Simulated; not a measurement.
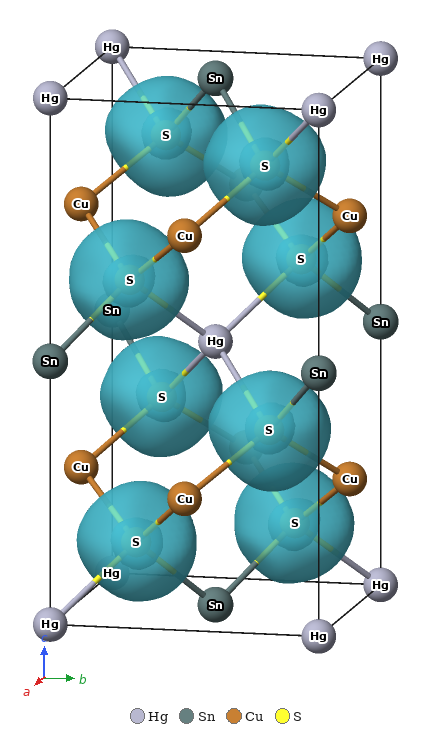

Figure. Cu2SnHgS4. Isosurface of the ELF at 0.65 (cyan), seen slightly off an axis. Core shells are left out. Sticks mark near contacts.

Space group I-42m; not relaxed (largest force 0.6 eV/Å); computed pressure about 2 GPa in this cell; the program warned that no starting moments were given; spin-polarised, but the moments vanished.

Method: DFT, PAW plane waves, r2SCAN.

```xyz
16
Lattice="5.5561 0.0000 0.0000 0.0000 5.5561 0.0000 0.0000 0.0000 10.8139" Properties=species:S:1:pos:R:3 pbc="T T T"
Hg    0.0000    0.0000    0.0000
Hg    2.7780    2.7780    5.4069
Sn    0.0000    0.0000    5.4069
Sn    2.7780    2.7780    0.0000
Cu    2.7780    0.0000    2.7035
Cu    0.0000    2.7780    8.1104
Cu    0.0000    2.7780    2.7035
Cu    2.7780    0.0000    8.1104
S     1.3346    1.3346    3.9278
S     4.1126    4.1126    9.3347
S     4.1126    1.4435    1.4791
S     1.3346    4.2215    6.8861
S     1.4435    1.4435    9.3347
S     4.2215    4.2215    3.9278
S     1.4435    4.1126    1.4791
S     4.2215    1.3346    6.8861
```

> What do the ELF domains correspond to?

The surface consists of eight regions on S in which the atom's valence shell and bonds are merged, counted in one cell of 16 atoms. Any copies at cell faces, edges or corners count once.

Values along some short contacts:
Cu–S (2.32 Å): the ELF peaks at about 0.90 in the valence shell of S, 0.8 Å from its nucleus, and is about 0.45 at the midpoint. Sn–S (2.40 Å): the ELF peaks at about 0.85 in the valence shell of S, 0.9 Å from its nucleus, and is about 0.60 at the midpoint.

> What Bader charges does the calculation give?

Electrons move from Hg, Sn and Cu towards S. Bader charges: Hg +0.57, Sn +1.56, Cu +0.54 and S −0.80 e.

Timing: the run behind this (8 atoms in its input) took 5.5 min of wall time on one thread (processor not recorded). The program was a development build.
